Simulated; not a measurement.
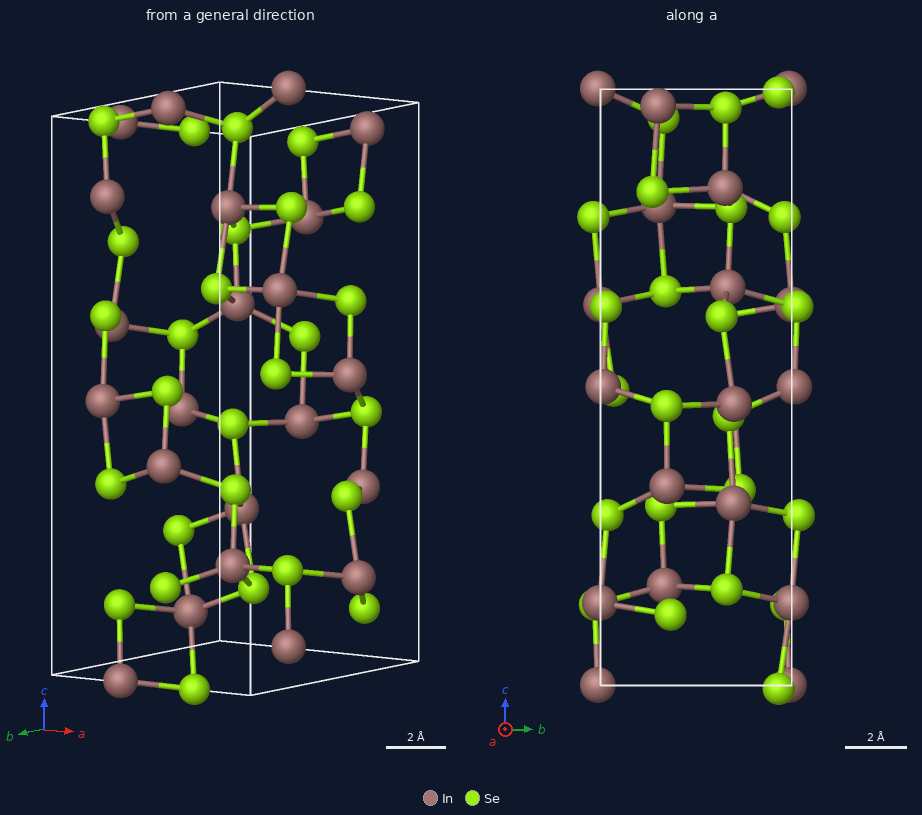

Ball-and-stick representation of a periodic structure, projected from a general direction and along the a axis. The edges of the conventional unit cell are marked.

Cell dimensions are a = 7.265 Å, b = 7.265 Å, c = 19.616 Å, α = 90.00°, β = 90.00°, γ = 120.00°.

Sticks mark In–Se up to 3.27 Å (cut-off distances).

The composition is In2Se3.

> How many neighbours does Se have, and of what kind?

Each Se has three In in a trigonal pyramidal arrangement at about 2.6 to 2.9 Å.

> How far does the bonding extend?

The bonds build a three-dimensional framework.

The model was built from a structure listed in the Materials Project. What is shown is the relaxed result from DFT r2SCAN, scalar-relativistic, plane waves, PAW.

Timing: the r2SCAN cell relaxation behind this (30 atoms in its input) took 24 min of wall time on 4 threads of Intel Xeon Platinum 8488C (Sapphire Rapids), with a peak memory of 7.9 GiB. The host was shared, so the time is rough. The program was a development build.
